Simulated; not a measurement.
System: SrAl$_{2}$H$_{2}$.

Space group P-3m1.

```xyz
5
Lattice="4.5253 0.0000 0.0000 -2.2626 3.9190 0.0000 0.0000 0.0000 4.7214" Properties=species:S:1:pos:R:3 pbc="T T T"
Sr    0.0000    0.0000    0.0000
Al    0.0000    2.6127    2.1667
Al    2.2627    1.3063    2.5547
H     0.0000    2.6127    0.4608
H     2.2627    1.3063    4.2606
```

Computed with an electronic-structure code, DFT PBE, scalar-relativistic, plane waves, PAW.

**Which states lie at the band edges, or at the Fermi level if it is a metal?**

The calculation finds no gap at the Fermi level. The states at the Fermi level: Al 3p (90 %) by Löwdin projection on a minimal orbital set; in space Al about 70 %, Sr about 20 % and H about 10 %. The two measures disagree here: the projection uses a minimal set of atomic orbitals, while the spatial cells share out diffuse density by volume.

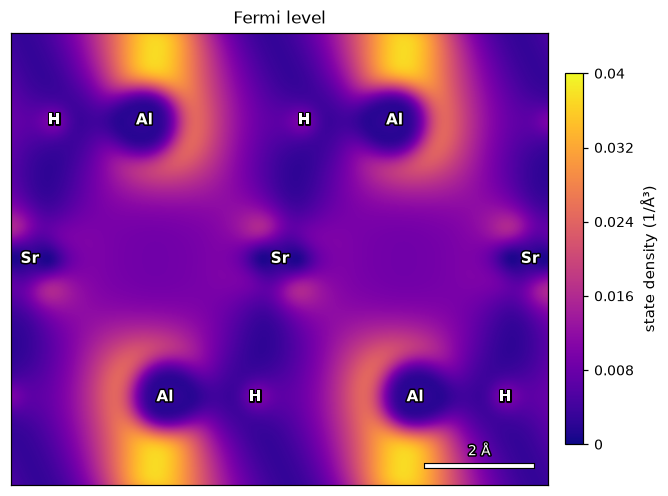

Computed densities of these states (window −0.25 to +0.25 eV about the Fermi level) on the (110) plane of the conventional cell.

In a PAW calculation such maps are meaningful between the atoms, not at the nuclei.

The run took 7 s on 2 threads of Arm Neoverse N1, on a shared host, peak memory 0.37 GiB.
